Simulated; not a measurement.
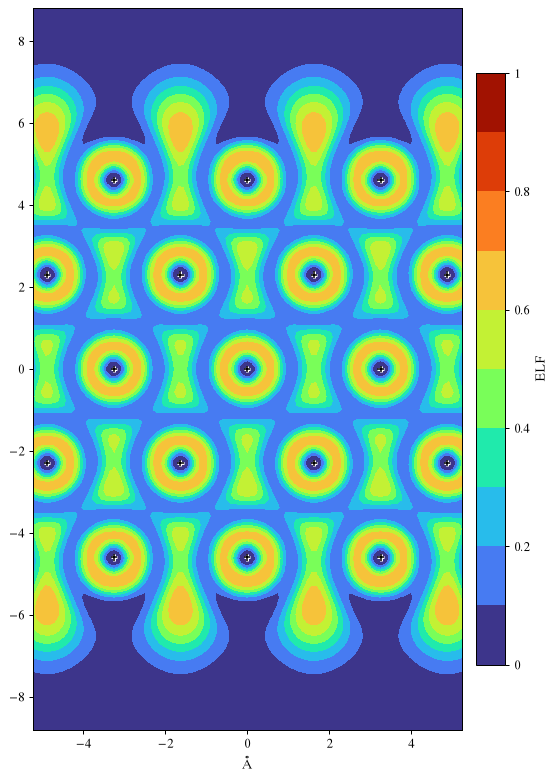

The electron localisation function on a plane through atoms (crosses mark nuclei in the plane).

The calculation used an electronic-structure code, DFT PBE, scalar-relativistic, plane waves, PAW.

Candidates:
A. Si$_{15}$PbC$_{16}$ (cell charge −1, with a compensating background) (cell with a defect), a = 7.59 Å, b = 7.59 Å, c = 7.59 Å, α = 109.47°, β = 109.47°, γ = 109.47°. Spin-polarised.
B. Ti (slab), a = 2.82 Å, b = 2.82 Å, c = 24.21 Å, α = 90.00°, β = 90.00°, γ = 109.47°. Not relaxed (largest force component 0.5 eV/Å); computed without spin polarisation.

### Which system is this?

Candidate B: Ti on the (11̄0) plane of the calculation cell, a cut from vacuum to vacuum, which holds Ti. Ti–Ti (2.82 Å): the ELF is about 0.20 at the midpoint: no localised pair shows between them.

Wall times: PBE single point (5 atoms), 47 s on one thread; PBE relaxation (32 atoms), 65 s on 4 threads. They ran on Arm Neoverse V1. Each time covers all that its run computed. The hosts were shared, and the program was a development build.
